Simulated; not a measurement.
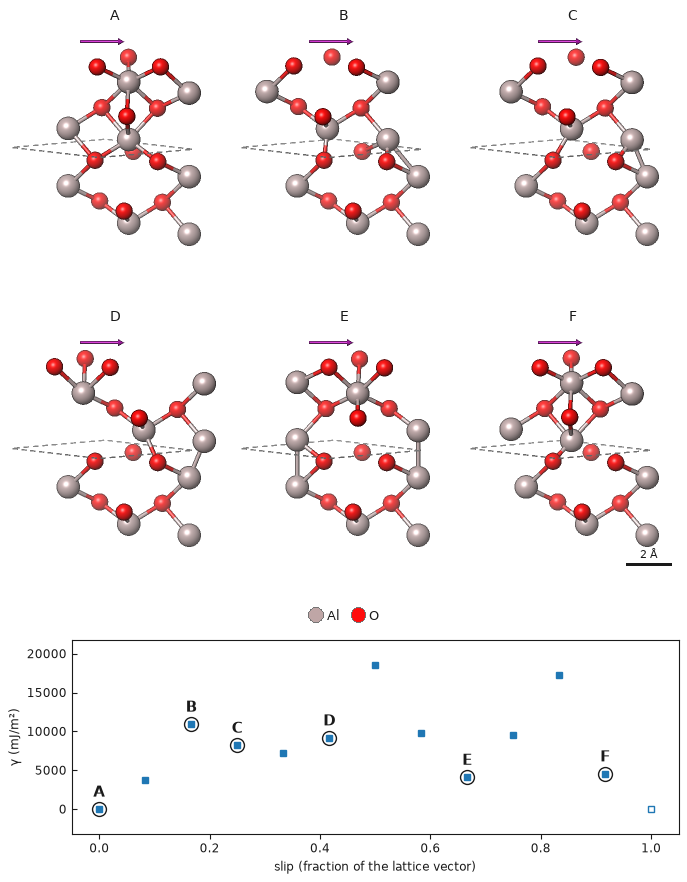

A scan of crystalline Al₂O₃ (R-3c): the crystal above a cut along the (0 0 1) plane of the conventional cell (between a plane of O below and one of Al above, 0.84 Å apart) is slid rigidly by fractions of an in-plane lattice vector 8.24 Å long (a generalised stacking fault). One cut stands in each cell, which starts 8.7 Å high; nothing is relaxed, and the dashed outline marks the cut, the arrow on top the direction of slip. The lettered frames are marked on the plot. Hollow markers are points alike by symmetry, not computed again. Style: ball-and-stick. Shown: the layers on both sides of the cut, from the side, nearly along the cut plane.

Method: DFT r2SCAN, scalar-relativistic, plane waves, PAW. (plane-wave cutoff 500 eV; k-point mesh 6 × 6 × 3; occupations gaussian; smearing width 0.05 eV; no spin polarisation). Energies (free energies at the smearing named) are counted from the relaxed crystal.

Q: Describe the profile.

A: The curve starts and ends at zero, since a full lattice vector restores the crystal. Its highest computed point is 18570 mJ/m² at slip 0.50. The local minimum at 0.333 (7250 mJ/m²) is a metastable fault on this line; the lower of the two humps that part it from the perfect crystal is 10932 mJ/m² high. The local minimum at 0.667 (4097 mJ/m²) is a metastable fault on this line; the lower of the two humps that part it from the perfect crystal is 17238 mJ/m² high. The path isn't symmetric about half-way. Relaxation across the fault would lower the values.

The computed points:

| slip (fraction of the lattice vector) | γ (mJ/m²) |
| --- | --- |
| 0.000 | 0 |
| 0.083 | 3712 |
| 0.167 | 10932 |
| 0.250 | 8219 |
| 0.333 | 7250 |
| 0.417 | 9165 |
| 0.500 | 18570 |
| 0.583 | 9836 |
| 0.667 | 4097 |
| 0.750 | 9591 |
| 0.833 | 17238 |
| 0.917 | 4533 |
| 1.000 | 0 |

Points that are alike by symmetry were computed once.

Timing: 12 of the runs behind this (r2SCAN single point; inputs of 20 atoms) took 11 to 36 s of wall time each (median 26 s), on 2 threads of Intel Xeon 6975P-C (Granite Rapids). Launch command: `dft run input.yaml --threads 2 --pin off --max-ram 5120MiB --backend cpu --events-out ev --progress --plain --runs-dir out`. The hosts were shared with other jobs. The program was a development build.
